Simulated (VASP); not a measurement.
## Ti₃AlC: optical-spectrum calculation (part 3 of 3)

The same run, continued: Ti₃AlC (Pm-3m, 5 atoms in the cell); Kohn-Sham DFT of a periodic cell, AM05 with D4, VASP PAW PBE potentials, recommended, no spin polarisation (VASP 6.6.1); cutoff 400 eV, 7×7×7 k-mesh, Gaussian smearing of 0.1 eV. The structure derives from a Materials Project entry. The settings are looser than a standard set-up, so the numbers are not reference values.

Geometry of the input (Å; fractional positions):
```
4.1699  0.0000  0.0000
0.0000  4.1699  0.0000
0.0000  0.0000  4.1699
Ti 0.0000  0.5000  0.5000
Ti 0.5000  0.0000  0.5000
Ti 0.5000  0.5000  0.0000
Al 0.0000  0.0000  0.0000
C  0.5000  0.5000  0.5000
```

Parts of OUTCAR, continued:
```
    67.70086     0.87877     0.87877     0.87877    -0.00000    -0.00000    -0.00000
    68.56882     0.88324     0.88324     0.88324    -0.00000    -0.00000    -0.00000
    69.43678     0.88489     0.88489     0.88489    -0.00000    -0.00000    -0.00000
    70.30473     0.88533     0.88533     0.88533    -0.00000    -0.00000     0.00000
    71.17269     0.88812     0.88812     0.88812    -0.00000    -0.00000    -0.00000
    72.04065     0.88971     0.88971     0.88971    -0.00000    -0.00000    -0.00000
    72.90861     0.89442     0.89442     0.89442    -0.00000    -0.00000    -0.00000
    73.77657     0.89793     0.89793     0.89793    -0.00000    -0.00000    -0.00000
    74.64453     0.90099     0.90099     0.90099    -0.00000    -0.00000    -0.00000
    75.51249     0.90380     0.90380     0.90380    -0.00000    -0.00000    -0.00000
    76.38045     0.90643     0.90643     0.90643    -0.00000    -0.00000    -0.00000
    77.24841     0.90892     0.90892     0.90892    -0.00000    -0.00000    -0.00000
    78.11637     0.91128     0.91128     0.91128    -0.00000    -0.00000    -0.00000
    78.98433     0.91354     0.91354     0.91354    -0.00000    -0.00000    -0.00000
    79.85229     0.91569     0.91569     0.91569    -0.00000    -0.00000    -0.00000
    80.72025     0.91776     0.91776     0.91776    -0.00000    -0.00000    -0.00000
    81.58821     0.91974     0.91974     0.91974    -0.00000    -0.00000    -0.00000
    82.45617     0.92164     0.92164     0.92164    -0.00000    -0.00000    -0.00000
    83.32413     0.92347     0.92347     0.92347    -0.00000    -0.00000    -0.00000
    84.19209     0.92523     0.92523     0.92523    -0.00000    -0.00000    -0.00000
    85.06005     0.92692     0.92692     0.92692    -0.00000    -0.00000    -0.00000
    85.92801     0.92856     0.92856     0.92856    -0.00000    -0.00000    -0.00000

  frequency dependent IMAGINARY DIELECTRIC FUNCTION (independent particle, no local field effects) current-current
     E(ev)      X         Y         Z        XY        YZ        ZX
  --------------------------------------------------------------------------------------------------------------
     0.00000   105.41780   105.41780   105.41780    -0.00000     0.00000    -0.00000
     0.86796    19.77898    19.77898    19.77898    -0.00000     0.00000    -0.00000
     1.73592    24.74438    24.74438    24.74438     0.00000     0.00000     0.00000
     2.60388    19.21602    19.21602    19.21602    -0.00000     0.00000    -0.00000
     3.47184    11.43285    11.43285    11.43285     0.00000    -0.00000     0.00000
     4.33980     9.19023     9.19023     9.19023    -0.00000     0.00000    -0.00000
     5.20776    12.00422    12.00422    12.00422     0.00000     0.00000    -0.00000
     6.07572     8.61756     8.61756     8.61756    -0.00000    -0.00000     0.00000
     6.94368     5.45121     5.45121     5.45121     0.00000     0.00000     0.00000
     7.81164     3.18545     3.18545     3.18545    -0.00000    -0.00000     0.00000
     8.67960     3.12543     3.12543     3.12543    -0.00000    -0.00000    -0.00000
     9.54756     2.61753     2.61753     2.61753    -0.00000    -0.00000    -0.00000
    10.41552     2.14233     2.14233     2.14233    -0.00000    -0.00000    -0.00000
    11.28348     1.26909     1.26909     1.26909    -0.00000    -0.00000     0.00000
    12.15144     1.09052     1.09052     1.09052     0.00000     0.00000    -0.00000
    13.01940     0.73877     0.73877     0.73877    -0.00000    -0.00000     0.00000
    13.88736     0.63359     0.63359     0.63359    -0.00000    -0.00000     0.00000
    14.75531     0.53747     0.53747     0.53747    -0.00000    -0.00000    -0.00000
    15.62327     0.52182     0.52182     0.52182     0.00000     0.00000    -0.00000
    16.49123     0.32393     0.32393     0.32393    -0.00000    -0.00000    -0.00000
    17.35919     0.26617     0.26617     0.26617     0.00000     0.00000    -0.00000
    18.22715     0.36944     0.36944     0.36944     0.00000     0.00000     0.00000
    19.09511     0.16501     0.16501     0.16501    -0.00000    -0.00000    -0.00000
    19.96307     0.06916     0.06916     0.06916     0.00000    -0.00000    -0.00000
    20.83103     0.06095     0.06095     0.06095    -0.00000     0.00000     0.00000
    21.69899     0.03278     0.03278     0.03278    -0.00000     0.00000    -0.00000
    22.56695     0.01805     0.01805     0.01805     0.00000     0.00000    -0.00000
    23.43491     0.01729     0.01729     0.01729    -0.00000     0.00000    -0.00000
    24.30287     0.05085     0.05085     0.05085    -0.00000    -0.00000    -0.00000
    25.17083     0.04114     0.04114     0.04114    -0.00000     0.00000    -0.00000
    26.03879     0.02278     0.02278     0.02278     0.00000     0.00000    -0.00000
    26.90675     0.00817     0.00817     0.00817    -0.00000     0.00000    -0.00000
    27.77471     0.00831     0.00831     0.00831    -0.00000    -0.00000    -0.00000
    28.64267     0.00986     0.00986     0.00986    -0.00000    -0.00000    -0.00000
    29.51063     0.01259     0.01259     0.01259    -0.00000    -0.00000    -0.00000
    30.37859     0.01758     0.01758     0.01758    -0.00000    -0.00000    -0.00000
    31.24655     0.02830     0.02830     0.02830    -0.00000    -0.00000    -0.00000
    32.11451     0.06322     0.06322     0.06322    -0.00000    -0.00000    -0.00000
    32.98247     0.85763     0.85763     0.85763    -0.00000    -0.00000     0.00000
    33.85043     1.83724     1.83724     1.83724    -0.00000    -0.00000    -0.00000
    34.71839     2.49696     2.49696     2.49696    -0.00000    -0.00000     0.00000
    35.58635     0.67027     0.67027     0.67027    -0.00000     0.00000     0.00000
    36.45431     1.48104     1.48104     1.48104     0.00000    -0.00000     0.00000
    37.32227     0.61989     0.61989     0.61989     0.00000    -0.00000     0.00000
    38.19023     0.33807     0.33807     0.33807    -0.00000    -0.00000    -0.00000
    39.05819     0.28814     0.28814     0.28814     0.00000     0.00000     0.00000
    39.92615     0.20551     0.20551     0.20551    -0.00000    -0.00000     0.00000
    40.79411     0.19026     0.19026     0.19026     0.00000     0.00000     0.00000
    41.66207     0.11792     0.11792     0.11792     0.00000     0.00000     0.00000
    42.53002     0.09524     0.09524     0.09524    -0.00000    -0.00000    -0.00000
    43.39798     0.06800     0.06800     0.06800     0.00000     0.00000    -0.00000
    44.26594     0.04700     0.04700     0.04700    -0.00000    -0.00000    -0.00000
    45.13390     0.05987     0.05987     0.05987    -0.00000    -0.00000    -0.00000
    46.00186     0.04454     0.04454     0.04454    -0.00000    -0.00000     0.00000
    46.86982     0.04948     0.04948     0.04948     0.00000    -0.00000     0.00000
    47.73778     0.03710     0.03710     0.03710     0.00000    -0.00000     0.00000
    48.60574     0.01832     0.01832     0.01832     0.00000    -0.00000     0.00000
    49.47370     0.00206     0.00206     0.00206     0.00000     0.00000     0.00000
    50.34166     0.00120     0.00120     0.00120     0.00000     0.00000     0.00000
    51.20962     0.00087     0.00087     0.00087     0.00000     0.00000     0.00000
    52.07758     0.00069     0.00069     0.00069     0.00000     0.00000     0.00000
    52.94554     0.00057     0.00057     0.00057     0.00000     0.00000     0.00000
    53.81350     0.00048     0.00048     0.00048     0.00000     0.00000     0.00000
    54.68146     0.00042     0.00042     0.00042     0.00000     0.00000     0.00000
    55.54942     0.00039     0.00039     0.00039     0.00000     0.00000     0.00000
    56.41738     0.00073     0.00073     0.00073     0.00000     0.00000    -0.00000
    57.28534     0.00207     0.00207     0.00207     0.00000     0.00000     0.00000
    58.15330     0.00159     0.00159     0.00159    -0.00000    -0.00000     0.00000
    59.02126     0.00064     0.00064     0.00064    -0.00000    -0.00000    -0.00000
    59.88922     0.00154     0.00154     0.00154     0.00000     0.00000     0.00000
    60.75718     0.00181     0.00181     0.00181     0.00000     0.00000    -0.00000
    61.62514     0.00158     0.00158     0.00158    -0.00000    -0.00000     0.00000
    62.49310     0.00157     0.00157     0.00157    -0.00000    -0.00000     0.00000
    63.36106     0.00246     0.00246     0.00246    -0.00000    -0.00000     0.00000
    64.22902     0.00430     0.00430     0.00430    -0.00000     0.00000    -0.00000
    65.09698     0.00378     0.00378     0.00378    -0.00000    -0.00000     0.00000
    65.96494     0.00175     0.00175     0.00175    -0.00000    -0.00000     0.00000
    66.83290     0.00183     0.00183     0.00183     0.00000     0.00000    -0.00000
    67.70086     0.00200     0.00200     0.00200    -0.00000    -0.00000     0.00000
    68.56882     0.00348     0.00348     0.00348     0.00000     0.00000     0.00000
    69.43678     0.00498     0.00498     0.00498    -0.00000    -0.00000    -0.00000
    70.30473     0.00516     0.00516     0.00516     0.00000     0.00000     0.00000
    71.17269     0.00333     0.00333     0.00333     0.00000     0.00000     0.00000
    72.04065     0.00153     0.00153     0.00153    -0.00000    -0.00000     0.00000
    72.90861     0.00017     0.00017     0.00017    -0.00000    -0.00000     0.00000
    73.77657     0.00010     0.00010     0.00010    -0.00000    -0.00000     0.00000
    74.64453     0.00007     0.00007     0.00007    -0.00000    -0.00000     0.00000
    75.51249     0.00006     0.00006     0.00006    -0.00000     0.00000     0.00000
    76.38045     0.00005     0.00005     0.00005    -0.00000     0.00000     0.00000
    77.24841     0.00004     0.00004     0.00004    -0.00000     0.00000     0.00000
    78.11637     0.00004     0.00004     0.00004    -0.00000     0.00000     0.00000
    78.98433     0.00003     0.00003     0.00003    -0.00000     0.00000     0.00000
    79.85229     0.00003     0.00003     0.00003    -0.00000     0.00000     0.00000
    80.72025     0.00003     0.00003     0.00003    -0.00000     0.00000     0.00000
    81.58821     0.00003     0.00003     0.00003    -0.00000     0.00000     0.00000
    82.45617     0.00002     0.00002     0.00002    -0.00000     0.00000     0.00000
    83.32413     0.00002     0.00002     0.00002    -0.00000     0.00000     0.00000
    84.19209     0.00002     0.00002     0.00002    -0.00000     0.00000     0.00000
    85.06005     0.00002     0.00002     0.00002    -0.00000     0.00000     0.00000
    85.92801     0.00002     0.00002     0.00002    -0.00000     0.00000     0.00000

  frequency dependent      REAL DIELECTRIC FUNCTION (independent particle, no local field effects) current-current
     E(ev)        X           Y           Z          XY          YZ          ZX
  --------------------------------------------------------------------------------------------------------------
     0.00000    29.85014    29.85014    29.85014    -0.00000     0.00000    -0.00000
     0.86796    12.86740    12.86740    12.86740     0.00000     0.00000     0.00000
     1.73592    18.52173    18.52173    18.52173    -0.00000     0.00000    -0.00000
     2.60388    -2.75534    -2.75534    -2.75534    -0.00000    -0.00000     0.00000
     3.47184    -3.51755    -3.51755    -3.51755     0.00000     0.00000     0.00000
     4.33980     3.41343     3.41343     3.41343    -0.00000    -0.00000     0.00000
     5.20776     0.03141     0.03141     0.03141    -0.00000    -0.00000     0.00000
     6.07572    -4.93581    -4.93581    -4.93581     0.00000    -0.00000    -0.00000
     6.94368    -3.58443    -3.58443    -3.58443     0.00000    -0.00000    -0.00000
     7.81164    -2.60621    -2.60621    -2.60621     0.00000    -0.00000    -0.00000
     8.67960    -1.22360    -1.22360    -1.22360    -0.00000    -0.00000    -0.00000
     9.54756    -2.70241    -2.70241    -2.70241     0.00000     0.00000    -0.00000
    10.41552    -2.41911    -2.41911    -2.41911     0.00000     0.00000     0.00000
    11.28348    -1.41178    -1.41178    -1.41178     0.00000    -0.00000     0.00000
    12.15144    -1.10375    -1.10375    -1.10375     0.00000     0.00000    -0.00000
    13.01940    -1.06252    -1.06252    -1.06252     0.00000     0.00000    -0.00000
    13.88736    -0.60346    -0.60346    -0.60346     0.00000     0.00000    -0.00000
    14.75531    -0.37083    -0.37083    -0.37083     0.00000     0.00000    -0.00000
    15.62327    -0.38186    -0.38186    -0.38186    -0.00000    -0.00000    -0.00000
    16.49123    -0.21291    -0.21291    -0.21291     0.00000     0.00000    -0.00000
    17.35919    -0.08739    -0.08739    -0.08739     0.00000     0.00000    -0.00000
    18.22715     0.10610     0.10610     0.10610     0.00000    -0.00000    -0.00000
    19.09511     0.10227     0.10227     0.10227     0.00000    -0.00000    -0.00000
    19.96307     0.20997     0.20997     0.20997     0.00000     0.00000    -0.00000
    20.83103     0.34687     0.34687     0.34687     0.00000     0.00000    -0.00000
    21.69899     0.45395     0.45395     0.45395     0.00000     0.00000    -0.00000
    22.56695     0.55346     0.55346     0.55346     0.00000     0.00000    -0.00000
    23.43491     0.63768     0.63768     0.63768     0.00000     0.00000    -0.00000
    24.30287     0.69855     0.69855     0.69855     0.00000     0.00000    -0.00000
    25.17083     0.75974     0.75974     0.75974     0.00000     0.00000    -0.00000
    26.03879     0.78661     0.78661     0.78661     0.00000    -0.00000    -0.00000
    26.90675     0.86973     0.86973     0.86973     0.00000    -0.00000    -0.00000
    27.77471     0.94502     0.94502     0.94502     0.00000    -0.00000    -0.00000
    28.64267     1.02414     1.02414     1.02414     0.00000    -0.00000    -0.00000
    29.51063     1.11631     1.11631     1.11631     0.00000    -0.00000    -0.00000
    30.37859     1.23476     1.23476     1.23476    -0.00000    -0.00000    -0.00000
    31.24655     1.40893     1.40893     1.40893    -0.00000    -0.00000    -0.00000
    32.11451     1.73683     1.73683     1.73683    -0.00000    -0.00000    -0.00000
    32.98247     2.58263     2.58263     2.58263    -0.00000    -0.00000    -0.00000
    33.85043     1.14780     1.14780     1.14780     0.00000    -0.00000     0.00000
    34.71839     0.44940     0.44940     0.44940     0.00000    -0.00000    -0.00000
    35.58635     0.45744     0.45744     0.45744     0.00000     0.00000    -0.00000
    36.45431     0.34342     0.34342     0.34342     0.00000     0.00000    -0.00000
    37.32227    -0.13895    -0.13895    -0.13895    -0.00000     0.00000    -0.00000
    38.19023     0.15698     0.15698     0.15698     0.00000     0.00000     0.00000
    39.05819     0.26318     0.26318     0.26318     0.00000     0.00000    -0.00000
    39.92615     0.28342     0.28342     0.28342     0.00000     0.00000    -0.00000
    40.79411     0.40029     0.40029     0.40029     0.00000     0.00000     0.00000
    41.66207     0.44486     0.44486     0.44486    -0.00000     0.00000    -0.00000
    42.53002     0.47547     0.47547     0.47547     0.00000     0.00000    -0.00000
    43.39798     0.52035     0.52035     0.52035     0.00000     0.00000    -0.00000
    44.26594     0.56122     0.56122     0.56122     0.00000     0.00000    -0.00000
    45.13390     0.61460     0.61460     0.61460     0.00000     0.00000    -0.00000
    46.00186     0.62241     0.62241     0.62241     0.00000    -0.00000    -0.00000
    46.86982     0.64561     0.64561     0.64561     0.00000     0.00000    -0.00000
    47.73778     0.66768     0.66768     0.66768     0.00000     0.00000    -0.00000
    48.60574     0.65341     0.65341     0.65341     0.00000     0.00000    -0.00000
    49.47370     0.69406     0.69406     0.69406     0.00000     0.00000    -0.00000
    50.34166     0.71760     0.71760     0.71760     0.00000     0.00000    -0.00000
    51.20962     0.73575     0.73575     0.73575     0.00000     0.00000    -0.00000
    52.07758     0.75108     0.75108     0.75108     0.00000     0.00000    -0.00000
    52.94554     0.76449     0.76449     0.76449     0.00000     0.00000    -0.00000
    53.81350     0.77648     0.77648     0.77648     0.00000     0.00000    -0.00000
    54.68146     0.78735     0.78735     0.78735     0.00000     0.00000    -0.00000
    55.54942     0.79738     0.79738     0.79738     0.00000     0.00000    -0.00000
    56.41738     0.80720     0.80720     0.80720     0.00000     0.00000    -0.00000
    57.28534     0.81362     0.81362     0.81362     0.00000     0.00000    -0.00000
    58.15330     0.82200     0.82200     0.82200     0.00000     0.00000    -0.00000
    59.02126     0.82881     0.82881     0.82881     0.00000     0.00000    -0.00000
    59.88922     0.83594     0.83594     0.83594     0.00000     0.00000    -0.00000
    60.75718     0.84185     0.84185     0.84185     0.00000     0.00000    -0.00000
    61.62514     0.84768     0.84768     0.84768     0.00000     0.00000    -0.00000
    62.49310     0.85281     0.85281     0.85281     0.00000     0.00000    -0.00000
    63.36106     0.85850     0.85850     0.85850     0.00000     0.00000    -0.00000
    64.22902     0.86245     0.86245     0.86245     0.00000     0.00000    -0.00000
    65.09698     0.86654     0.86654     0.86654     0.00000     0.00000    -0.00000
    65.96494     0.86951     0.86951     0.86951     0.00000     0.00000    -0.00000
    66.83290     0.87442     0.87442     0.87442     0.00000     0.00000    -0.00000
    67.70086     0.87883     0.87883     0.87883     0.00000     0.00000    -0.00000
    68.56882     0.88330     0.88330     0.88330     0.00000     0.00000    -0.00000
    69.43678     0.88493     0.88493     0.88493     0.00000     0.00000    -0.00000
    70.30473     0.88538     0.88538     0.88538     0.00000     0.00000    -0.00000
    71.17269     0.88817     0.88817     0.88817     0.00000     0.00000    -0.00000
    72.04065     0.88976     0.88976     0.88976     0.00000     0.00000    -0.00000
    72.90861     0.89447     0.89447     0.89447     0.00000     0.00000    -0.00000
    73.77657     0.89799     0.89799     0.89799     0.00000     0.00000    -0.00000
    74.64453     0.90105     0.90105     0.90105     0.00000     0.00000    -0.00000
    75.51249     0.90385     0.90385     0.90385     0.00000     0.00000    -0.00000
    76.38045     0.90648     0.90648     0.90648     0.00000     0.00000    -0.00000
    77.24841     0.90897     0.90897     0.90897     0.00000     0.00000    -0.00000
    78.11637     0.91133     0.91133     0.91133     0.00000     0.00000    -0.00000
    78.98433     0.91358     0.91358     0.91358     0.00000     0.00000    -0.00000
    79.85229     0.91574     0.91574     0.91574     0.00000     0.00000    -0.00000
    80.72025     0.91780     0.91780     0.91780     0.00000     0.00000    -0.00000
    81.58821     0.91978     0.91978     0.91978     0.00000     0.00000    -0.00000
    82.45617     0.92168     0.92168     0.92168     0.00000     0.00000    -0.00000
    83.32413     0.92351     0.92351     0.92351     0.00000     0.00000    -0.00000
    84.19209     0.92527     0.92527     0.92527     0.00000     0.00000    -0.00000
    85.06005     0.92696     0.92696     0.92696     0.00000     0.00000    -0.00000
    85.92801     0.92860     0.92860     0.92860     0.00000     0.00000    -0.00000
```

CONTCAR:
```
Ti3AlC
   1.00000000000000
     4.1699373299999998    0.0000000000000000    0.0000000000000000
     0.0000000000000000    4.1699373299999998    0.0000000000000000
     0.0000000000000000    0.0000000000000000    4.1699373299999998
  Ti              Al              C
     3     1     1
Direct
     0.0000000000000000    0.5000000000000000    0.5000000000000000
     0.5000000000000000    0.0000000000000000    0.5000000000000000
     0.5000000000000000    0.5000000000000000    0.0000000000000000
     0.0000000000000000    0.0000000000000000    0.0000000000000000
     0.5000000000000000    0.5000000000000000    0.5000000000000000

  0.00000000E+00  0.00000000E+00  0.00000000E+00
  0.00000000E+00  0.00000000E+00  0.00000000E+00
  0.00000000E+00  0.00000000E+00  0.00000000E+00
  0.00000000E+00  0.00000000E+00  0.00000000E+00
  0.00000000E+00  0.00000000E+00  0.00000000E+00
```

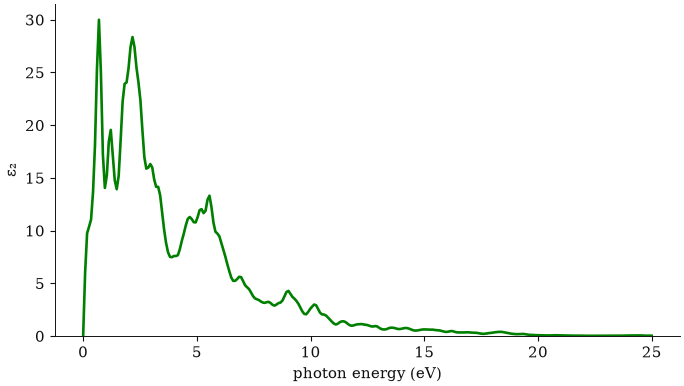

Imaginary part of the dielectric function (first component that the program prints). The highest peak, 30.0, lies at 0.69 eV.

Time and hardware: the VASP run behind this (5 atoms in its input) took 23 s on one MPI rank of Intel Xeon 6975P-C (Granite Rapids). Launch command: `mpirun -np 1 vasp_std > vasp.out`. The host was shared with other jobs.
